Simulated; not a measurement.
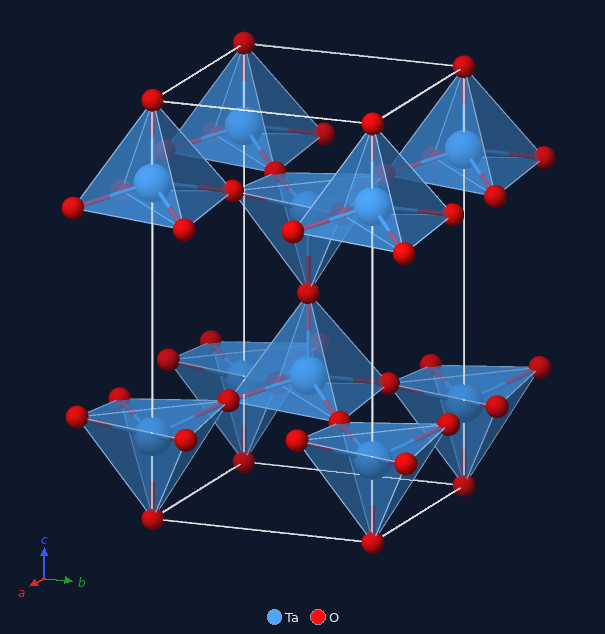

View slightly off an axis, drawn as a polyhedral model. Atoms at the boundary of the conventional unit cell (the box) are drawn once for each face, edge or corner they touch. Some neighbours outside the box are added. Cell: a = 5.247 Å, b = 5.247 Å, c = 9.551 Å, α = 90.00°, β = 90.00°, γ = 90.00°.

Description:

- Formula: Ta2O5.
- It is body-centred tetragonal, space group I-42m (No. 121).
- One cell contains 4 Ta, 10 O, 14 atoms in all.
- About every Ta there are five O at about 1.9 Å. O is surrounded by two Ta in a nearly linear arrangement at about 1.9 Å.
- The bonds build a three-dimensional framework.

Origin of the cell: a structure listed in the Materials Project. The cell was then strained or its atoms displaced on purpose. It was run through an electronic-structure code as a DFT input.

Run time: the r2SCAN single point behind this (7 atoms in its input) needed 7 s (wall time) on 2 threads of AMD EPYC 9R45 (Zen 5), with a peak memory of 0.89 GiB. The host was shared, so the time is rough. The program was a development build.
